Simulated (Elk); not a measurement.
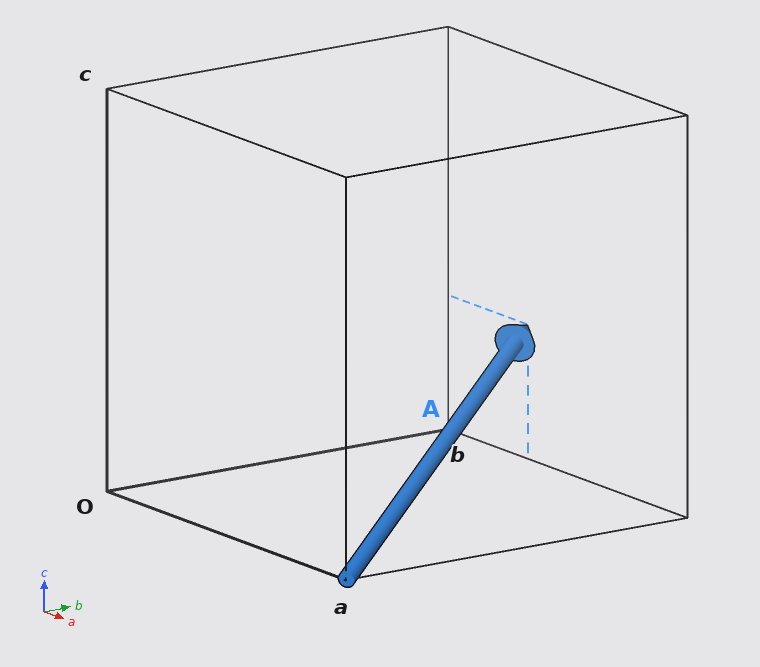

Crystal: SrF2, the input geometry of an electronic-structure calculation (not necessarily at equilibrium). The arrow starts at a corner of the unit cell and ends on its surface; where a tip isn't a corner, dashed lines run from it parallel to the axes. Symmetry computed with spglib at a tolerance of 0.002 Å; standard conventional cell.

a = 5.799 Å, b = 5.799 Å, c = 5.799 Å, α = 90.00°, β = 90.00°, γ = 90.00°.

Index the direction.

Arrow A runs from (1, 0, 0) to (1/3, 1, 1/3), so [−2 3 1].

How long is the vector ua + vb + wc?

21.696 Å.

The run behind this (3 atoms in its input) needed 70 s on one thread of AMD EPYC 7R43 (Zen 3). Launch command: `OMP_NUM_THREADS=1 elk`. The host was shared with other jobs, which can slow a run.
